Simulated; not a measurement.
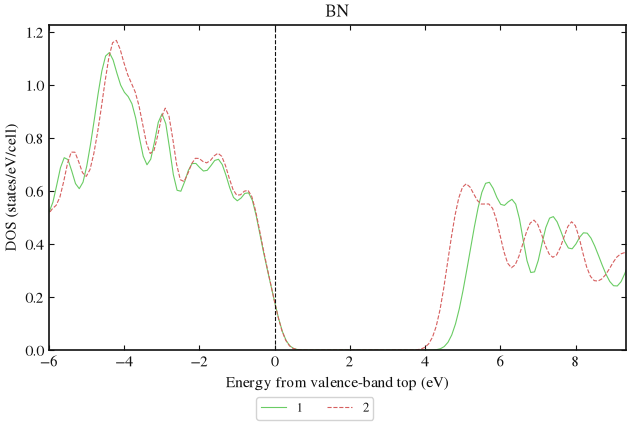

Total densities of states of BN, space group R3m, 2 atoms in the primitive cell (a = 2.502 Å, c = 10.119 Å (hexagonal axes)), by two methods on the same cell. The DOS curves are built from the levels of the k mesh with Gaussians 0.55 eV wide, which also blur the band edges; ripples of that width can come from the mesh. Each is counted from its own valence-band top.

**Which curve is which? The methods: revPBE, r2SCAN.**

1 is r2SCAN; 2 is revPBE. r2SCAN gives a gap of 4.76 eV and revPBE gives a gap of 4.33 eV.

Settings. r2SCAN: built-in PAW, no spin polarisation, no spin-orbit coupling, 12×12×12 k mesh, 500 eV cutoff, Fermi-Dirac smearing of 0.05 eV. revPBE: built-in PAW, no spin polarisation, no spin-orbit coupling, 12×12×12 k mesh, 420 eV cutoff, Fermi-Dirac smearing of 0.05 eV.

Gaps are the smallest over all k points computed. The cell is at 7 GPa in revPBE and −0 GPa in r2SCAN. The PAW data sets were made with another functional. LDA, GGA and most meta-GGA functionals understate gaps. The usual form of BN is layered hexagonal.

Wall-clock times with 2 atoms in the input: revPBE band structure, 3 s on 2 threads of Arm Neoverse V2; r2SCAN band structure, 11 s on one thread of Intel Xeon at 2.3 GHz. The times give a sense of scale, and aren't a controlled comparison. The hosts were shared with other jobs. The program was a development build.
